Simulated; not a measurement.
Input

```
crystal:
  lattice:
    - [-3.2372529198, 0.0, 0.0]
    - [-1.6186264599, -2.803543267, 0.0]
    - [-0.9711758759, -0.5607086535, 12.6254773976]
  atoms:
    - { symbol: Sn, position: [0.5646899429, 0.5646899429, 0.509883619] }
    - { symbol: Sn, position: [0.966010025, -0.033989975, 0.1699498752] }
    - { symbol: Sn, position: [0.1633698608, 0.1633698608, 0.8498173628] }
    - { symbol: O, position: [0.6169853462, 0.6169853462, 0.2484066022] }
    - { symbol: O, position: [0.814345182, -0.185654818, 0.9282740898] }
    - { symbol: O, position: [0.2156652641, 0.2156652641, 0.588340346] }
    - { symbol: O, position: [0.5123945395, 0.5123945395, 0.7713606359] }
    - { symbol: O, position: [0.9137146216, -0.0862853784, 0.4314268921] }
    - { symbol: O, position: [0.3150347037, 0.3150347037, 0.0914931483] }
basis:
  ecutwfc: 520.0
kpoints:
  mp_grid: { grid: [9, 9, 2] }
hamiltonian:
  xc: pbe
  pseudopotentials: { kind: paw, paw: { folder: soft_1 } }
  dispersion: d3bj
scf:
  occupations: { method: gaussian, width: 0.05 }
output:
  forces: true
  stress: true
  eigenvalues: true
  write_density: true
  write_potential: true
  elf: true
  volumetric_format: npy
```

Launched as:

```sh
dft run input.yaml --threads 2 --pin off --max-ram 4096MiB --backend cpu --events-out ev --progress --plain --runs-dir out
```

Below, planes, directions and counts refer to the conventional cell (a = 5.61 Å, b = 3.24 Å, c = 12.68 Å, α = 90.00°, β = 95.08°, γ = 90.00°).

Space group C2/m; a point of a scan over the structure, not its minimum; a cell that goes back to a database of computed crystals (as listed there, or changed since), not necessarily the ambient phase; not relaxed (largest force 0.4 eV/Å); PAW files of the earlier set (soft_1).

Computed with an electronic-structure code, DFT PBE+D3(BJ), scalar-relativistic, plane waves, PAW.

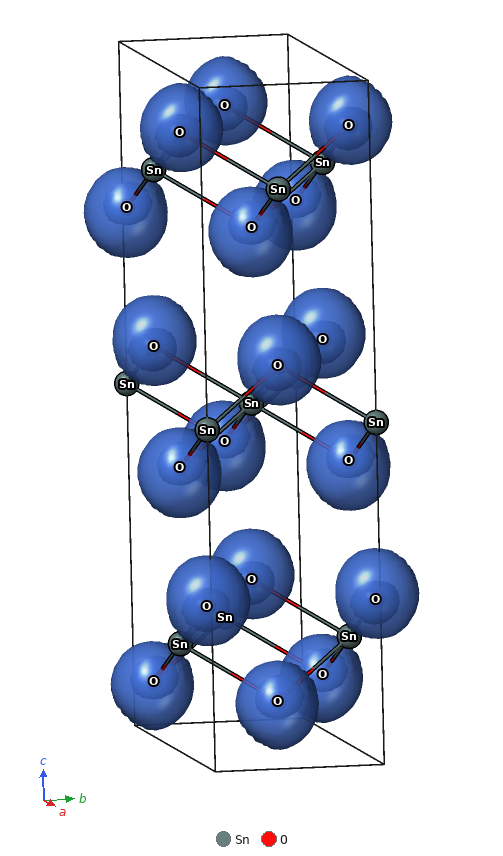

SnO2. Isosurface of the ELF at 0.75 (blue), seen slightly off an axis. Only the valence region is drawn (cores and ρ < 0.01 e/Å³ removed). Sticks mark near contacts.

In a PAW calculation such maps are meaningful between the atoms, not at the nuclei.

Where are the electrons localised?

Answer. The ELF exceeds this value in twelve regions wrapped around O (the valence shell of each), counted in one cell of 18 atoms. Any copies at cell faces, edges or corners count once. Profiles from the grid: Sn–O (2.12 Å): the ELF peaks at about 0.80 in the valence shell of O, 0.6 Å from its nucleus, and is about 0.25 at the midpoint: no shared electron pair shows on this line.

Time and hardware: the PBE+D3(BJ) single point behind this (9 atoms in its input) needed 19 s on 2 threads of Arm Neoverse V1, with a peak memory of 0.57 GiB. The host was shared, so the time is rough. The program was a development build.
